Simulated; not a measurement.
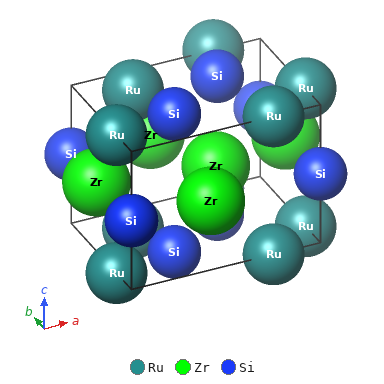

Crystal structure, spheres-only style, seen slightly off an axis. Thin lines show the simulation cell, with boundary atoms drawn in all their periodic places.

```xyz
9
Lattice="3.3142 5.7403 0.0000 -3.3142 5.7403 0.0000 0.0000 0.0000 3.6412" Properties=species:S:1:pos:R:3 pbc="T T T"
Ru   -1.6703    5.7403    0.0000
Ru    2.4922    4.3167    0.0000
Ru    2.4922    7.1639    0.0000
Zr    0.5303    5.7403    1.8206
Zr    1.3919    2.4109    1.8206
Zr    1.3919    9.0697    1.8206
Si    0.0000    0.0000    1.8206
Si   -0.0003    3.8271    0.0000
Si    0.0003    7.6535    0.0000
```

Results below were computed with an electronic-structure code, DFT, PAW plane waves, r2SCAN; the settings were a kinetic-energy cutoff of 500 eV, k-point mesh 6×6×9, Fermi-Dirac smearing of 0.1 eV, no spin polarisation.

> What Bader charges do the atoms carry?

Zr +1.62 e; Si -1.02 to +0.11 e; Ru -0.98 e.

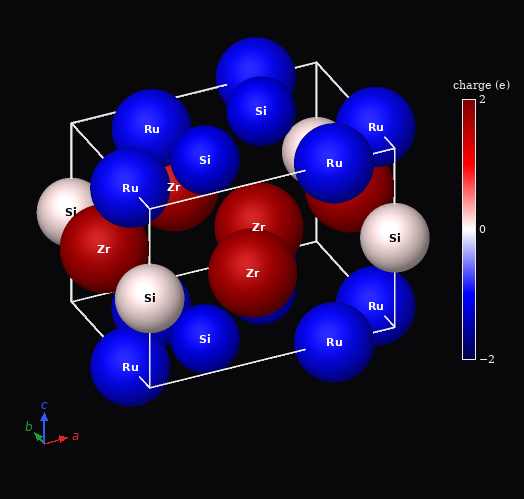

The atoms coloured by those charges.

The picture shows a structure as deposited in the Crystallography Open Database, scaled to 97.5 % of the listed volume; the geometry isn't optimised. An electronic-structure calculation with the program was run on it.

At this level of theory the cell isn't at rest (compressed, at 6 GPa), so its distances can differ from those at equilibrium, the more so the softer the solid.

Run time: the run behind this (9 atoms in its input) took 3.8 min on one thread (processor not recorded). The program was a development build.
